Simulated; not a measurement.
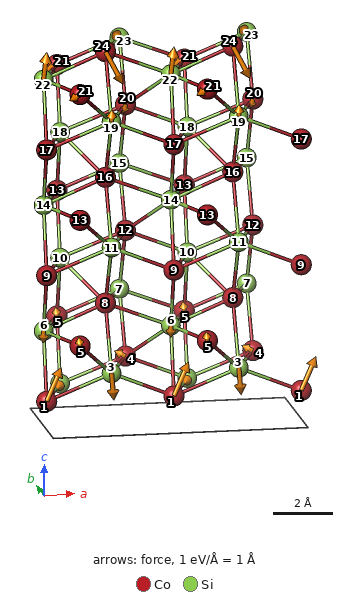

Starting geometry of a slab of composition CoSi (cut from the P2_13 phase) with the computed forces as orange arrows. The picture is a ball-and-stick view of the 2 × 1 repeat of the cell, outlined in the plane, without the vacuum (origin shifted), seen slightly off an axis.

Case: (1 0 0) slab, atoms relaxed. The slab is the (1 0 0) face of CoSi.

Computed with DFT PBE, scalar-relativistic, plane waves, PAW. Set-up: plane-wave cutoff 420 eV; k-point mesh 8 × 8 × 1; occupations gaussian; smearing width 0.1 eV; no spin polarisation; dipole correction; atoms relaxed in a fixed cell; force threshold 0.02 eV/Å; at most 60 steps.

What follows when this structure is relaxed?

It isn't relaxed: the largest force vector, on Co atoms, is 1.29 eV/Å. The atoms end up moving mostly along the starting forces (cosine between the two patterns 0.86). After 4 geometry steps the energy has fallen by 0.401 eV per cell of the calculation. The largest force component goes from 1.1 to 0.0097 eV/Å. The largest moves relative to the structure's centre, 0.16 Å, are those of Co atoms. Largest moves by element: Co 0.16 Å, Si 0.14 Å. The cell stays as it was. Among the contacts that change: Co–Si 2.432 → 2.565 Å, Co–Si 2.432 → 2.299 Å, Co–Si 2.316 → 2.412 Å, Co–Si 2.432 → 2.341 Å. Bond angles that change, for instance: Si–Co–Si 136.7° → 149.9°, Co–Si–Co 136.7° → 149.9°, Si–Co–Si 68.6° → 75.6°.

The PBE relaxation behind this (24 atoms in its input) took 13 min on 4 threads of Arm Neoverse V2, with a peak memory of 3.1 GiB. The command was `dft run input.yaml --threads 4 --pin off --max-ram 8192MiB --backend cpu --events-out ev --progress --plain --runs-dir out`. The host was shared, and the program was a development build.
